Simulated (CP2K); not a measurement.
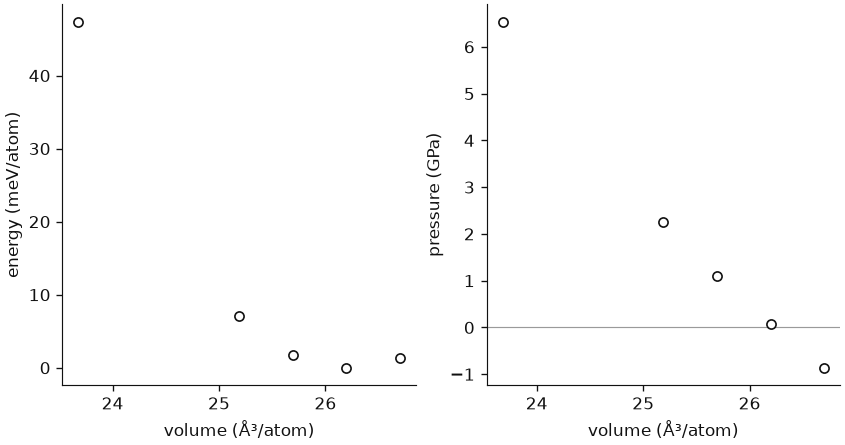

The picture above shows the energy and pressure against volume for EuCd₂As₂, space group P-3m1 (No. 164).

Cell as given: a = 4.470 Å, b = 4.470 Å, c = 7.278 Å, α = 90.00°, β = 90.00°, γ = 120.00°; 5 atoms.

Method: DFT in Gaussian orbitals with a plane-wave density, collinear spins; energies at scaled volumes of the given cell, shape and fractions fixed, counted from the fit's minimum, third-order Birch-Murnaghan fit (CP2K 2026.2). Level: PBE, collinear spin.

k mesh 7×7×4; occupations Fermi–Dirac; smearing width 0.05 eV; potentials GTH PBE with UZH DZVP basis; density cutoff 6123 eV; program settings ngrids 4, basis sets Eu DZVP-MOLOPT-SR-GTH-q17, basis sets Cd DZVP-MOLOPT-PBE-GTH-q12, basis sets As DZVP-MOLOPT-PBE-GTH-q5, cutoff ry 450 Ry.

The points at volume 24.18 Å³/atom and 24.69 Å³/atom are left out of the plot. What values does the calculation give there?

```json
{"volume (Å³/atom)": "24.18", "energy (meV/atom)": "29.36", "pressure (GPa)": "4.95"}
{"volume (Å³/atom)": "24.69", "energy (meV/atom)": "16.08", "pressure (GPa)": "3.53"}
```

Note: shape and atomic fractions are frozen while scaling, which makes layered, chain and framework solids too stiff.

The PBE equation of state behind this (5 atoms in its input) needed 11 min on 4 threads of Intel Xeon 6975P-C (Granite Rapids). The host was shared with other jobs, which can slow a run.
